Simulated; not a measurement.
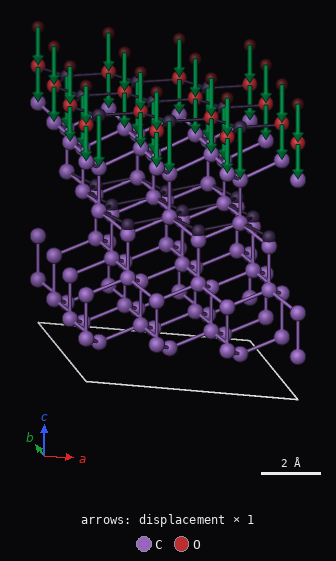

A constrained relaxation of a slab of composition C8O (cut from the Fd-3m phase). The starting structure is drawn faded, the final one solid; green arrows show the displacements, at their true length.

A ball-and-stick model of the 3 × 3 repeat of the cell, outlined in the plane, without the vacuum, seen slightly off an axis.

Case: O put at a top C site. The slab is the (1 1 1) face of C with O on it. 4 atoms are held fixed.

Method: DFT PBEsol, scalar-relativistic, plane waves, PAW.

Input
```yaml
crystal:
  lattice:
    - [2.5129226041, 0.0, 0.0]
    - [-1.2564613021, 2.1762548129, 0.0]
    - [0.0, 0.0, 25.6683263218]
  atoms:
    - { symbol: C, position: [0.3333333333, 0.6666666667, 0.3311474185] }
    - { symbol: C, position: [0.0, 0.0, 0.3511311203] }
    - { symbol: C, position: [0.0, 0.0, 0.4110822257] }
    - { symbol: C, position: [0.6666666667, 0.3333333333, 0.4310659274] }
    - { symbol: C, position: [0.6666666667, 0.3333333333, 0.504026835] }
    - { symbol: C, position: [0.3333333333, 0.6666666667, 0.5121084617] }
    - { symbol: C, position: [0.3333333333, 0.6666666667, 0.6426754034] }
    - { symbol: C, position: [0.0, 0.0, 0.6427605357] }
    - { symbol: O, position: [0.0, 0.0, 0.6980816339], spin: 2.0 }
basis:
  ecutwfc: 420
kpoints:
  mp_grid: { grid: [12, 12, 1] }
hamiltonian:
  xc: pbesol
scf:
  occupations: { method: gaussian, width: 0.05 }
output:
  forces: true
  eigenvalues: true
  populations: true
  write_density: true
  write_potential: true
  elf: true
  volumetric_format: npy
magnetization:
  spin_polarized: true
relax:
  adjacent_minimum: "off"
  f_tol: 0.03
  max_steps: 70
  constraints: [{ sites: [0, 1, 2, 3] }]
efield:
  axis: 3
  dipole_correction: true
  ramp_width: 0.04
```

Command:
```bash
dft run input.yaml --threads 2 --pin off --max-ram 5120MiB --backend cpu --events-out ev --progress --plain --runs-dir out
```

> Atoms of which element are displaced furthest, and by how much?

Carbon: up to 1.85 Å, against 1.37 Å for oxygen.

> What happened in the run?

C7 moves most: 1.85 Å along the normal (−c). By element the largest moves are C 1.85 Å, O 1.37 Å. The lattice vectors keep their values. Some distances before and after: C6–C7 3.351 → 1.523 Å, C4–C5 1.873 → 1.540 Å, C7–C8 1.451 → 1.571 Å, C8–O9 1.420 → 1.302 Å. New near contacts form, among them: C4–C5 (1.87 → 1.54 Å), C6–C7 (3.35 → 1.52 Å). Bond angles that change, for instance: C7–C8–O9 90.1° → 112.5°, C8–C7–C8 120.0° → 106.3°, C6–C5–C6 118.0° → 109.2°. After 12 geometry steps the energy has fallen by 4.058 eV per cell of the calculation. The largest force component left free by the constraints goes from 3.2 to 0.016 eV/Å. The program noted that the starting moments weren't kept. The run may lie on a higher electronic state than the lowest, so the end point isn't shown to be the ground-state structure. The run took 5.7 min on 2 threads of Intel(R) Xeon(R) Platinum 8259CL CPU @ 2.50GHz (Skylake/Cascade Lake), on a shared host, peak memory 0.59 GiB.

Limits of the set-up: the periodic images lie only 2.5 Å apart, so the values are limited by the cell's size.
